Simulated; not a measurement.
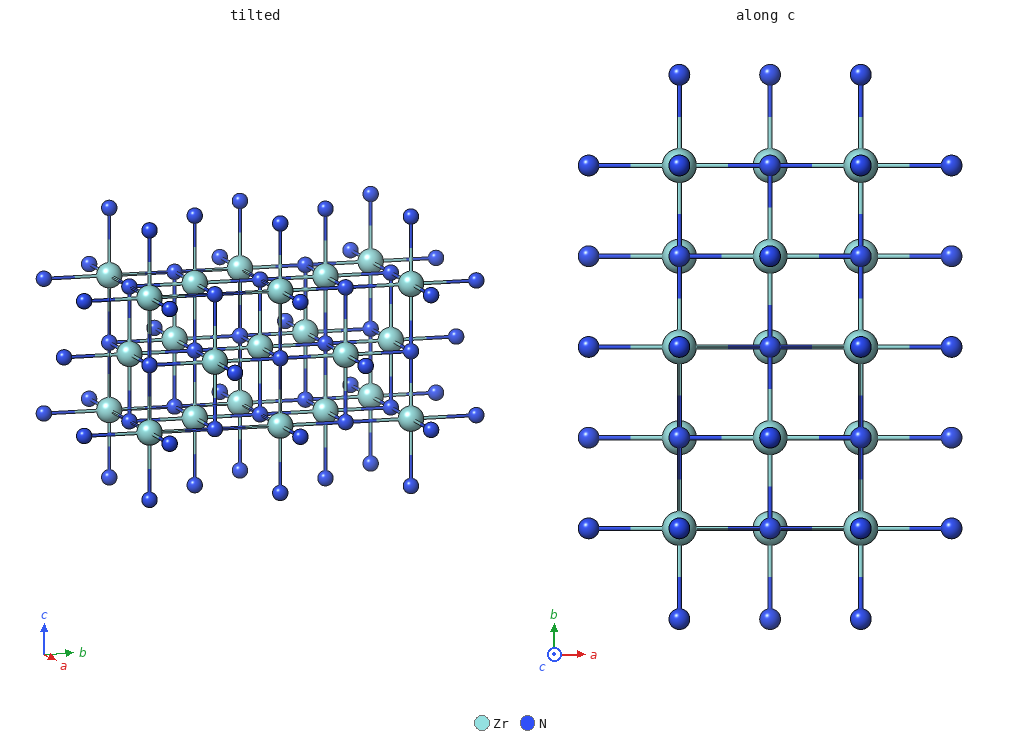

This ball-and-stick model is shown slightly off an axis and along the c axis. The drawing covers 1×2×1 cells, and the solid lines enclose one conventional unit cell. Some atoms of the next cells are drawn as well.

ZrN, space group Fm-3m (No. 225), a = 4.56 Å, b = 4.56 Å, c = 4.56 Å, α = 90.00°, β = 90.00°, γ = 90.00°.

Level of theory and settings: unnamed code, DFT PBE, scalar-relativistic, plane waves, PAW, plane waves up to 420 eV, k-points about 0.15 Å⁻¹ apart, Fermi-Dirac smearing of 0.15 eV, no spin polarisation.

> Is the electronic structure metallic or gapped?

A metal: bands cross the Fermi level.

> How far is the cell from zero pressure?

The computed pressure is 5.2 GPa (compressed: it would expand).

The structure comes from a structure as deposited in the Crystallography Open Database. The cell was then strained or its atoms displaced on purpose. It was run through an electronic-structure code as a DFT input.

At this level of theory the cell isn't at rest (compressed, at 5 GPa), so its distances can differ from those at equilibrium, the more so the softer the solid.

The PBE single point behind this (2 atoms in its input) took 2.6 s (wall time) on one thread of Intel Xeon at 2.7 GHz, with a peak memory of 0.36 GiB. Command: `dft run input.yaml --threads 1 --pin off --max-ram 3072MiB --backend cpu --events-out ev --progress --plain --runs-dir out`. The host was shared, so the time is rough. The program was a development build.
